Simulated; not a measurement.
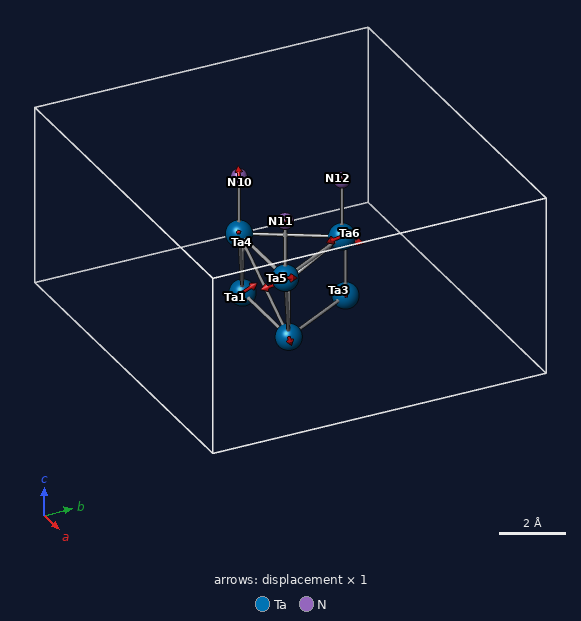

A relaxation of a wire of composition TaN. The starting structure is drawn; red arrows show the displacements (the part carried along by the change of the cell is left out), at their true length.

Style: ball-and-stick. Shown: the cell of the calculation, with the vacuum cut short, from a free direction.

Case: wire along [0 0 1], 12 atoms a period.

Computed with DFT PBE, scalar-relativistic, plane waves, PAW. (plane-wave cutoff 420 eV; k-point mesh 1 × 1 × 9; occupations gaussian; smearing width 0.05 eV; collinear spin; cell relaxed at fixed a, b, alpha, beta, gamma; force threshold 0.02 eV/Å; at most 45 steps)

Q: Atoms of which element are displaced furthest, and by how much?

A: Nitrogen: up to 1.00 Å, against 0.63 Å for tantalum.

Q: What happened in the run?

A: The largest move relative to the centre of the atoms is that of an N atom, 1.00 Å. Largest moves by element: N 1.00 Å, Ta 0.63 Å. Along the periodic axis the drawn cell goes c 6.105 → 5.370 Å (−12.0 %). Near-neighbour distances that change, for instance: Ta–Ta 4.750 → 3.354 Å, Ta–Ta 3.554 → 2.911 Å, Ta–Ta 3.554 → 2.961 Å, Ta–Ta 3.554 → 3.002 Å. Bond angles that change, for instance: Ta–Ta–N 90.0° → 127.2°, Ta–Ta–N 90.0° → 115.7°, Ta–N–Ta 120.6° → 97.9°. Over 31 accepted moves (37 points after the start) the energy falls by 6.154 eV per cell of the calculation. The largest force component goes from 3.9 to 0.012 eV/Å. The line search rejected the trial steps at points 5, 16, 29, 31 of the run, counted from 0. At 2 points the geometry stayed and the basis and grid were re-selected for the new cell (energy shift of 18.3 meV per cell of the calculation at most each time). The program noted that the starting moments weren't kept. The run may lie on a higher electronic state than the lowest, so the end point isn't shown to be the ground-state structure. Cost: 28 min on 4 threads of Arm Neoverse V2, with other jobs on the host, peak memory 2.2 GiB.

Limits of the set-up: the k-point mesh may be coarse for a cell with partly filled bands.
